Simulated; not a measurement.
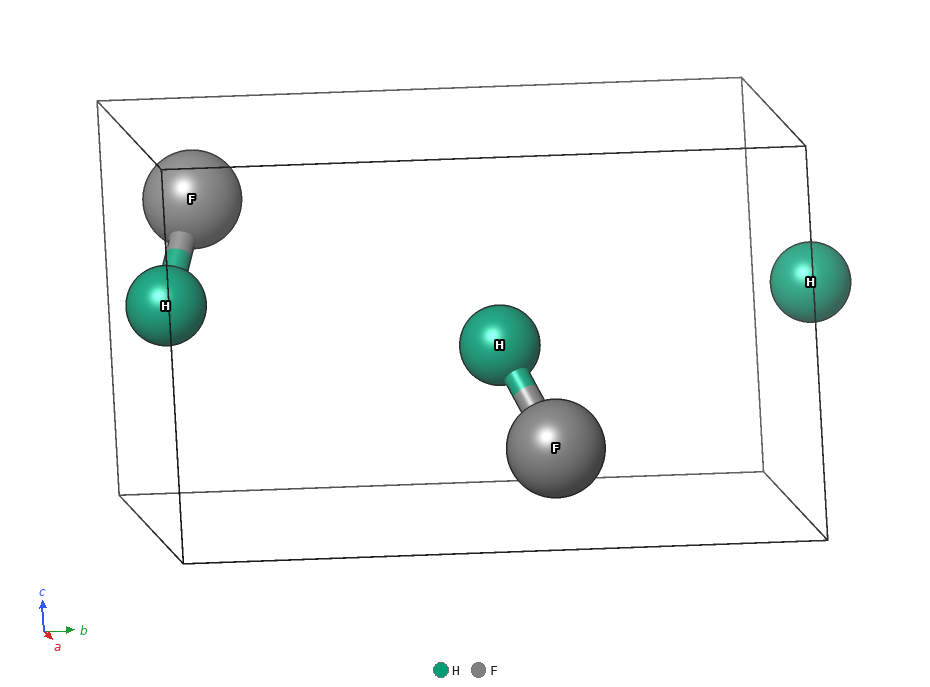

The crystal in a ball-and-stick representation, seen slightly off an axis. Atoms at the boundary of the conventional unit cell (the box) are drawn once for each face, edge or corner they touch. Some neighbours outside the box are added.

The lattice constants are a = 2.601 Å, b = 4.819 Å, c = 2.920 Å, α = 90.00°, β = 107.76°, γ = 90.00°.

The composition is HF.

Determine the space group.

Answer. P2_1 (No. 4), with H on 2a and F on 2a.

How is H coordinated?

Answer. One F at about 1.0 Å.

How many neighbours does F have, and of what kind?

Answer. Each F has one H at about 1.0 Å.

What kind of network do the bonds form?

Answer. The bonds build separate HF groups.

The structure was taken from a structure listed in the Materials Project. The cell was then strained or its atoms displaced on purpose. It went into a calculation with the program.

Run time: the PBE single point behind this (4 atoms in its input) took 9.5 s on one thread (processor not recorded). Command: `dft run input.yaml --threads 1 --pin off --max-ram 1331MiB --backend cpu --events-out ev --progress --plain --runs-dir out`. The program was a development build.
